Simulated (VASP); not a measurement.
## GaN: 7 runs along one coordinate

System: GaN (Fm-3m, 2 atoms in the cell).
Method: Kohn-Sham DFT of a periodic cell, PBE, VASP PAW PBE potentials, recommended, no spin polarisation (VASP 6.6.1).

The 7 runs differ only in the geometry, by an even scaling of the cell at fixed fractional positions. The structure derives from a Materials Project entry.

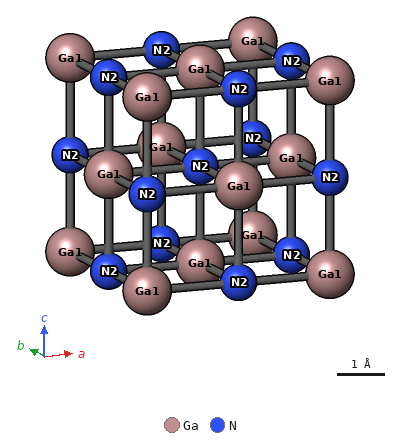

Figure 1. The structure of run 4 (ball-and-stick view of the cell 4 times as large as that of the calculation, set on its symmetry axes, seen slightly off an axis; atoms are numbered from 1 in the order of the input).

**INCAR of run 4**
```
SYSTEM = GaN
PREC = Accurate ; ENCUT = 520
EDIFF = 1E-7 ; ISMEAR = -1
SIGMA = 0.05 ; LREAL = .FALSE.
LASPH = .TRUE. ; NELM = 60
ALGO = Normal ; ISIF = 2
LWAVE = .FALSE. ; LCHARG = .FALSE.
GGA = PE ; NBANDS = 16
```

**KPOINTS of run 4**
```
regular mesh
0
G
  11 11 11
  0 0 0
```

**POSCAR of run 4**
```
GaN
1.0
    0.0000000000      2.1352350000      2.1352350000
    2.1352350000      0.0000000000      2.1352350000
    2.1352350000      2.1352350000      0.0000000000
Ga N
1 1
Direct
    0.0000000000      0.0000000000      0.0000000000
    0.5000000000      0.5000000000      0.5000000000
```

Command:
```bash
cat potpaw_PBE.64/Ga_d/POTCAR potpaw_PBE.64/N/POTCAR > POTCAR
mpirun -np 1 vasp_std > vasp.out
```

Run 5 has the same physical settings and fractional positions; its lattice vectors (Å) are:
```
   0.000000    2.149376    2.149376
   2.149376    0.000000    2.149376
   2.149376    2.149376    0.000000
```

**Results, with one run withheld**

```csv
run,volume per atom (Å³),"free energy per atom, from the lowest run given (meV)",pressure (GPa),gap on the mesh (eV)
1,9.151,27.79,15.43,0.93
2,9.346,12.34,9.86,0.80
3,9.540,3.30,4.87,0.67
4,9.735,0.00,0.42,0.54
5,9.930,?,?,?
6,10.124,8.17,−7.07,0.31
7,10.319,18.58,−10.17,0.20
```

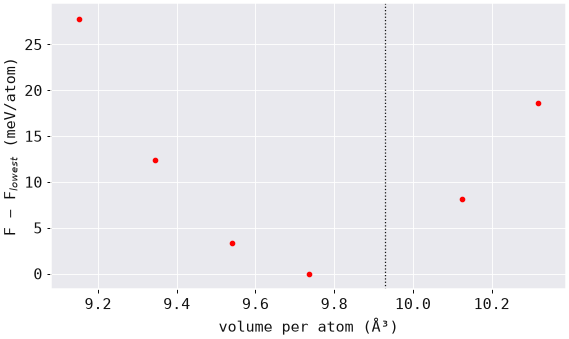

Figure 2. Free energy per atom of the runs given; the dotted line marks run 5.

Fit the runs given and predict run 5.

A cubic polynomial in V^(−2/3) (the Birch–Murnaghan form), fitted to the 6 runs given, misses them by at most 0.02 meV per atom. With x = V^(−2/3) − 0.22004 Å⁻², it reads F = 0.31007 + 641.2 x + 2.9813e+05 x² + 5.1734e+05 x³ (meV per atom). At run 5 it gives 1.82 meV per atom, and the run itself gives 1.81. The slope of the fit gives a pressure −dF/dV of −3.44 GPa there, and the run prints −3.55 GPa. The two needn't agree exactly: the fit is approximate, and the printed stress carries an error of its own. The fit has its minimum at 9.760 Å³ per atom, where V d²F/dV² gives 207 GPa: the bulk modulus at this level, since symmetry fixes the shape and the positions. The gap on the mesh goes, without turning, from 0.93 eV in run 1 to 0.20 eV in run 7; run 5 has 0.42 eV. These are gaps of this functional on this mesh, which can miss the band edges; they aren't the measured gap.

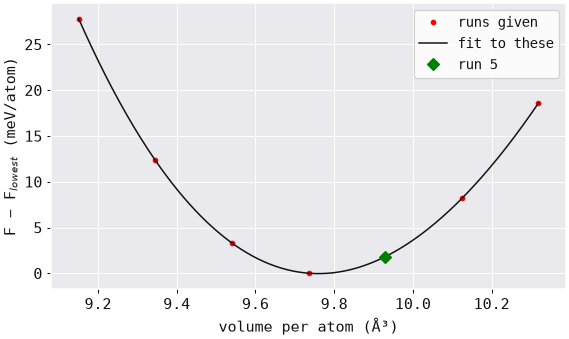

Figure 3. The fit and the withheld run.

**OSZICAR and lines of OUTCAR (run 5)**
```
N       E                     dE             d eps       ncg     rms          rms(c)
DAV:   1     0.762672605954E+02    0.76267E+02   -0.92807E+03  2056   0.211E+03
DAV:   2    -0.807787360920E+01   -0.84345E+02   -0.78835E+02  2040   0.319E+02
DAV:   3    -0.129265173999E+02   -0.48486E+01   -0.48292E+01  2080   0.656E+01
DAV:   4    -0.129717409944E+02   -0.45224E-01   -0.45218E-01  2176   0.659E+00
DAV:   5    -0.129722594618E+02   -0.51847E-03   -0.51844E-03  2184   0.647E-01    0.721E+00
DAV:   6    -0.112281507089E+02    0.17441E+01   -0.44818E+00  2616   0.382E+01    0.240E+00
DAV:   7    -0.112183426746E+02    0.98080E-02   -0.21733E-01  2120   0.537E+00    0.156E+00
DAV:   8    -0.112052352543E+02    0.13107E-01   -0.40269E-02  2008   0.210E+00    0.601E-01
DAV:   9    -0.112029960921E+02    0.22392E-02   -0.70464E-03  2208   0.169E+00    0.135E-01
DAV:  10    -0.112030695731E+02   -0.73481E-04   -0.63467E-04  2088   0.288E-01    0.494E-02
DAV:  11    -0.112030574333E+02    0.12140E-04   -0.45739E-05  2376   0.901E-02    0.589E-03
DAV:  12    -0.112030590527E+02   -0.16194E-05   -0.35295E-06  2160   0.287E-02    0.332E-03
DAV:  13    -0.112030589655E+02    0.87208E-07   -0.26922E-07  1960   0.430E-03
   1 F= -.11203059E+02 E0= -.11202981E+02  d E =-.155973E-03
[... from OUTCAR:]
  free energy    TOTEN  =       -11.20305897 eV
  energy without entropy =      -11.20290299  energy(sigma->0) =      -11.20298098
 E-fermi :   7.5357     XC(G=0): -12.7934     alpha+bet :-15.4190
  free  energy   TOTEN  =       -11.2030589655 eV
  energy  without entropy=      -11.2029029926  energy(sigma->0) =      -11.20298098
```

Wall-clock times with 2 atoms in the input: PBE single point, 14 s; PBE equation of state (6 runs), 14 to 26 s each. They ran on one MPI rank of Intel Xeon Platinum 8375C (Ice Lake). Each time covers all that its run computed. The hosts were shared, so the times are rough.
